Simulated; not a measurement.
System: HfSeS, space group P3m1 (No. 156).

Starting cell:
```
CELL_PARAMETERS angstrom
3.70204 0.00000 0.00000
-1.85102 3.20606 0.00000
0.00000 0.00000 6.28316
ATOMIC_POSITIONS crystal
Hf 0.66667 0.33333 0.98812
Se 0.00000 0.00000 0.24248
S 0.33333 0.66667 0.76939
```

Method: deformation of a crystal at fixed volume, lengths along the axis scaled against those across it, fractional coordinates fixed, by plane-wave density functional theory with PAW datasets, free energies less that of the undisturbed cell, pressure positive in compression; scalar-relativistic. Level: r2SCAN, no spin polarisation.

- wave cutoff: 500 eV
- k mesh: 9×9×6
- occupations: Gaussian
- smearing width: 0.05 eV
- k shift: (0, 0, 0) (mesh steps)
- start: as given
- path: axial
- axis direction: (0, 0, 1) (Cartesian unit vector)

What does the calculation give for the energy change, pressure and gap on the k mesh against relative axial ratio? The relative axial ratio takes the values 0.85, 0.92, 1.00, 1.10, 1.20.

The energy change is 85 meV/atom at relative axial ratio 0.85 and 145 meV/atom at 1.20; the lowest computed point is at relative axial ratio 1.00 (0 meV/atom), and no other minimum shows. The pressure rises from −1.239 GPa at relative axial ratio 0.85 to 1.516 GPa at 1.20, and changes sign near 0.94. The gap on the k mesh is zero at relative axial ratio 1.20 and open elsewhere, at most 1.356 eV at 0.92.

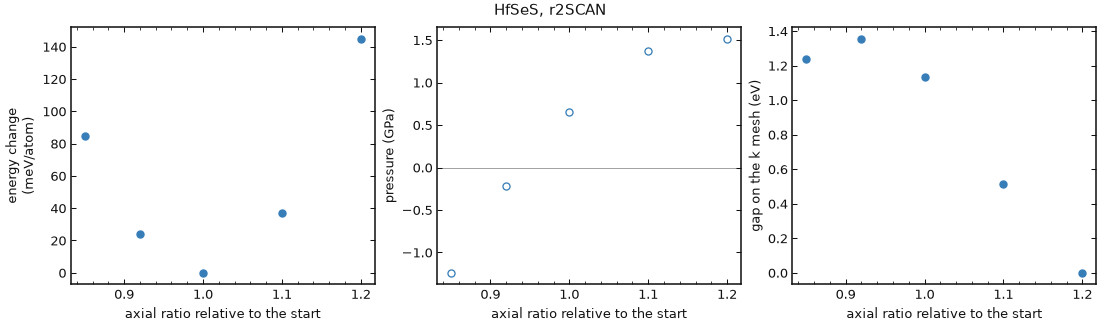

Note: gap closes along the scan on a mesh chosen for the insulator; odd k mesh can miss points on the zone edge; reference crystal is not relaxed; the atomic fractions, and in a volume scan the shape, are frozen while scaling, which makes layered, chain and framework solids too stiff.

Time and hardware: 5 of the runs behind this (r2SCAN single point; inputs of 3 atoms) needed 22 to 27 s of wall time each (median 24 s), on one thread (processor not recorded). Launch command: `dft run input.yaml --threads 1 --pin off --max-ram 1228MiB --backend cpu --events-out ev --progress --plain --runs-dir out`. The program was a development build.
